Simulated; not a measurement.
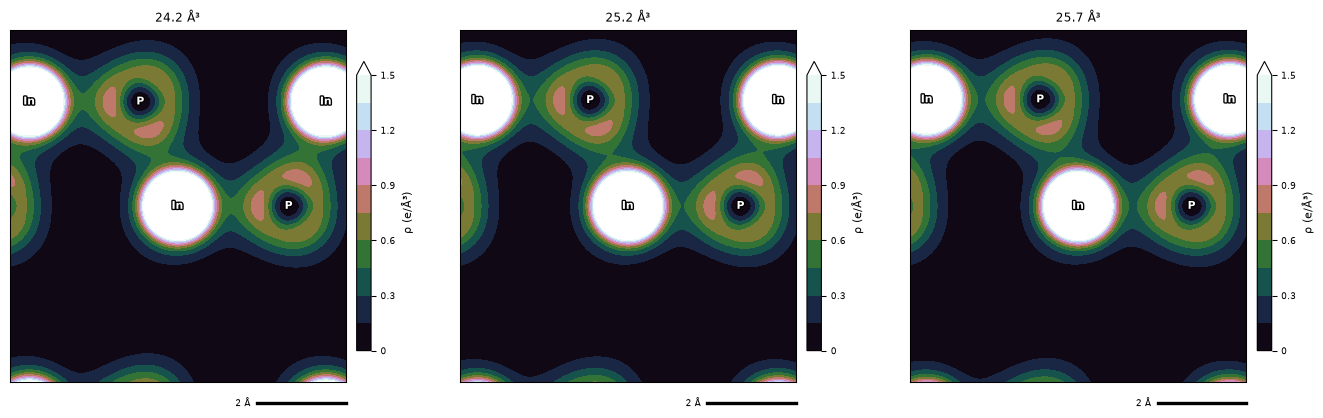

InP. The valence electron density of cells scaled evenly to different volumes (given per atom above each panel), on the (110) plane of each (indices in the axes of the cell below), at one length scale and on one colour scale.

A structure from a database of computed crystals, not necessarily the ambient phase.

All numbers below come from Kohn-Sham DFT of a periodic cell, BLYP, built-in PAW.

The density is the valence pseudo-density of a PAW calculation; it isn't the true density close to the nuclei.

The largest cell:

```cif
data_structure
_symmetry_space_group_name_H-M 'P 1'
_symmetry_Int_Tables_number 1
_cell_length_a 4.1957
_cell_length_b 4.1957
_cell_length_c 6.8853
_cell_angle_alpha 90.000
_cell_angle_beta 90.000
_cell_angle_gamma 120.000
_cell_volume 104.97
loop_
_atom_site_label
_atom_site_type_symbol
_atom_site_fract_x
_atom_site_fract_y
_atom_site_fract_z
_atom_site_occupancy
In1 In 0.33333 0.66667 0.00020 1
In2 In 0.66667 0.33333 0.50020 1
P1 P 0.33333 0.66667 0.37480 1
P2 P 0.66667 0.33333 0.87480 1
```

| volume (Å³/atom) | In–P contact in the plane (Å) | ρ at its midpoint (e/Å³) | pressure (GPa) | gap on the mesh (eV) | 
| --- | --- | --- | --- | --- |
| 24.18 | 2.503 | 0.480 | 10.2 | 0.89 | 
| 24.70 | 2.520 | ? | ? | ? | 
| 25.21 | 2.538 | 0.455 | 6.6 | 0.65 | 
| 25.73 | 2.555 | 0.443 | 5.1 | 0.53 | 
| 26.24 | 2.572 | 0.432 | 3.7 | 0.42 | 

Q: What values belong in the row with question marks?

A: Over the known rows ln ρ falls by 1.53 per Å of In–P distance (a least-squares line), which gives 0.468 e/Å³ at 2.520 Å; the calculation gives 0.467 e/Å³. For the pressure, a straight line in volume between the neighbouring rows gives 8.4 GPa; the calculation gives 8.3. For the gap on the mesh, a straight line in volume between the neighbouring rows gives 0.77 eV; the calculation gives 0.77.

Time and hardware: 5 timed runs behind this (BLYP single point; inputs of 4 atoms) took 3.8 to 4.6 s of wall time each (median 4 s), on 2 threads of Arm Neoverse V1. Launch command: `dft run input.yaml --threads 2 --pin off --max-ram 5120MiB --backend cpu --events-out ev --progress --plain --runs-dir out`. The hosts were shared, so the times are rough. The program was a development build.
